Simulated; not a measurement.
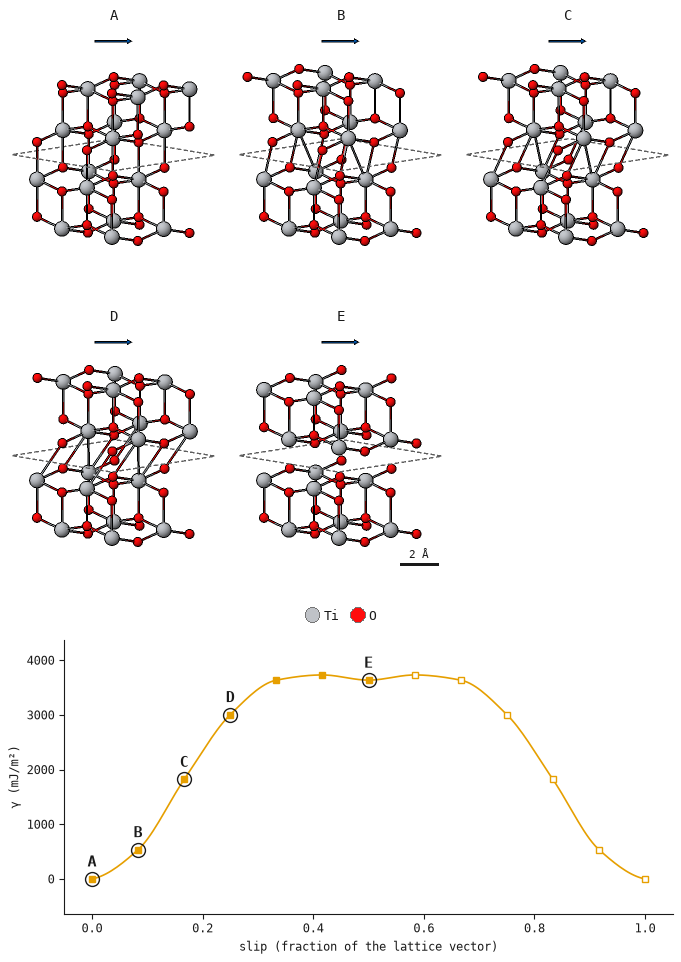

A scan of solid TiO2 (I4_1/amd): the crystal above a cut along the (0 0 1) plane of the conventional cell (between a plane of O below and one of O above, 1.58 Å apart) is slid rigidly by fractions of an in-plane lattice vector 5.37 Å long (a generalised stacking fault). One cut stands in each cell, which starts 9.7 Å high; nothing is relaxed, and the dashed outline marks the cut, the arrow on top the direction of slip. The lettered frames are marked on the plot. Hollow markers are points alike by symmetry, not computed again. Style: ball-and-stick. Shown: the layers on both sides of the cut, from the side, nearly along the cut plane.

All numbers below come from an electronic-structure code, DFT PBE, scalar-relativistic, plane waves, PAW. (plane-wave cutoff 420 eV; k-point mesh 7 × 7 × 3; occupations gaussian; smearing width 0.05 eV; no spin polarisation). Energies (free energies at the smearing named) are counted from the relaxed crystal.

Q: Read off the main features of the energy profile.

A: The curve starts and ends at zero, since a full lattice vector restores the crystal. Its highest computed point is 3731 mJ/m² at slip 0.417 and 0.583, which the unstable stacking-fault energy of this rigid path equals or slightly exceeds. A local minimum shows at slip 0.5 or so, which may mark a metastable fault. The path is symmetric about half-way. Relaxation across the fault would lower the values.

The computed points:

| slip (fraction of the lattice vector) | γ (mJ/m²) |
| --- | --- |
| 0.000 | 0 |
| 0.083 | 536 |
| 0.167 | 1821 |
| 0.250 | 3006 |
| 0.333 | 3636 |
| 0.417 | 3731 |
| 0.500 | 3636 |
| 0.583 | 3731 |
| 0.667 | 3636 |
| 0.750 | 3006 |
| 0.833 | 1821 |
| 0.917 | 536 |
| 1.000 | 0 |

Points that are alike by symmetry were computed once.

Timing: 7 of the runs behind this (PBE single point; inputs of 12 atoms) took 4.7 to 29 s of wall time each (median 21 s), on 2 threads of Arm Neoverse V2. Launch command: `dft run input.yaml --threads 2 --pin off --max-ram 5120MiB --backend cpu --events-out ev --progress --plain --runs-dir out`. The hosts were shared with other jobs. The program was a development build.
